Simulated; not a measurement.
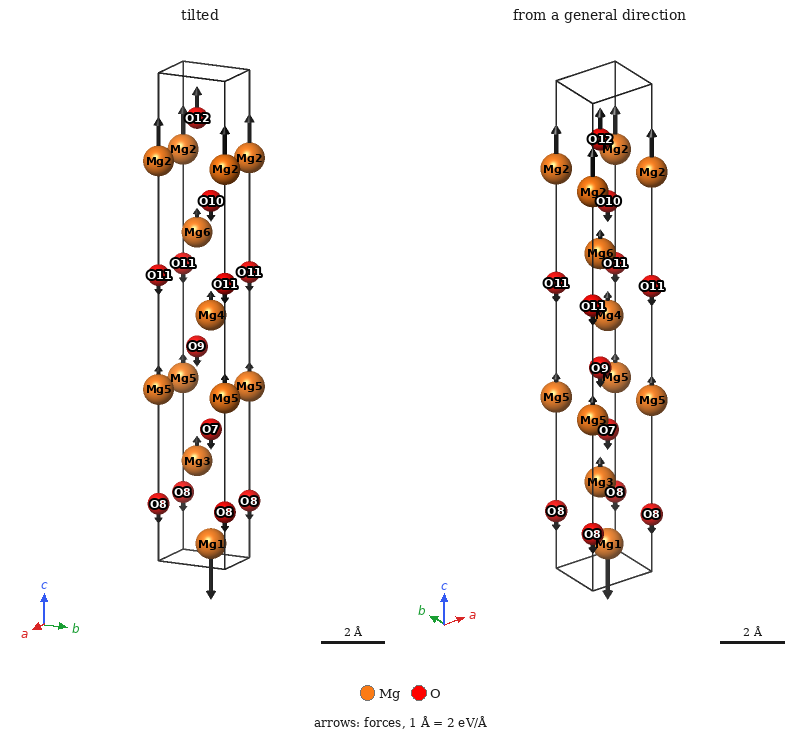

View slightly off an axis and from a general direction, drawn as a spheres-only model. The wireframe shows the simulation cell. The arrows are the computed forces on the atoms.

System: MgO. Theory: DFT LDA, scalar-relativistic, plane waves, PAW. Numerical settings: a kinetic-energy cutoff of 420 eV, Brillouin-zone sampling on a 9×9×2 mesh, Gaussian smearing of 0.05 eV, no spin polarisation.

Q: Judging by the arrows, is the geometry relaxed?

A: No. The atoms still feel forces of up to about 2.7 eV/Å, far above a usual threshold of 0.01 to 0.03 eV/Å.

Q: Which atom carries the strongest force?

A: Mg1, about 2.7 eV/Å.

Starting structure: a measured structure from the Crystallography Open Database. The crystal was then opened or pressed together across a cut. It was run through an electronic-structure code as a DFT input.

The LDA single point behind this (12 atoms in its input) took 7.8 s on 2 threads of Arm Neoverse V2, with a peak memory of 0.39 GiB. The host was shared, and the program was a development build.
